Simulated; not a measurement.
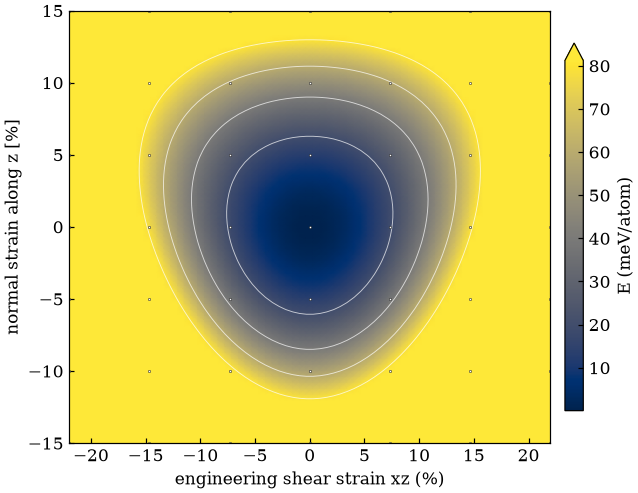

CdSe (F-43m, No. 216; 2 atoms in the cell). The energy is mapped over two homogeneous strains. First axis: engineering shear strain xz. Second axis: normal strain along z. Nothing is relaxed (fractional coordinates fixed). Grid: 7 × 7 points; 28 points were computed and 21 follow by symmetry. Points are written as (first, second). All energies are given in meV/atom relative to the lowest grid point. The band gap closes in part of the range. Theory: DFT PBE, scalar-relativistic, plane waves, PAW. Settings: cutoff 420 eV, k-mesh 10×10×10, gaussian smearing 0.05 eV, no spin polarisation.

Drawn: a smooth colour map with a few white contour lines, dots at the grid points, one colour for all values above the top of the scale. Between grid points the surface is interpolated.

Where is the minimum, and how stiff is the crystal against these two strains (in GPa)?

The interpolated minimum is at 0.0 % and 0.0 %. Divided by the cell volume of 59.5 Å³, the second derivatives of the energy there are about 38 GPa along the first strain and 56 GPa along the second, with a cross term of about 0 GPa (clamped ions). Round the minimum the two coordinates are nearly uncoupled.

The run behind this (2 atoms in its input) took 4.8 min of wall time on one thread of Intel Xeon 6975P-C (Granite Rapids). Command: `dft run input.yaml --threads 1 --pin off --max-ram 2048MiB --backend cpu --events-out ev --progress --plain --runs-dir out`. The host was shared, so the time is rough. The program was a development build.
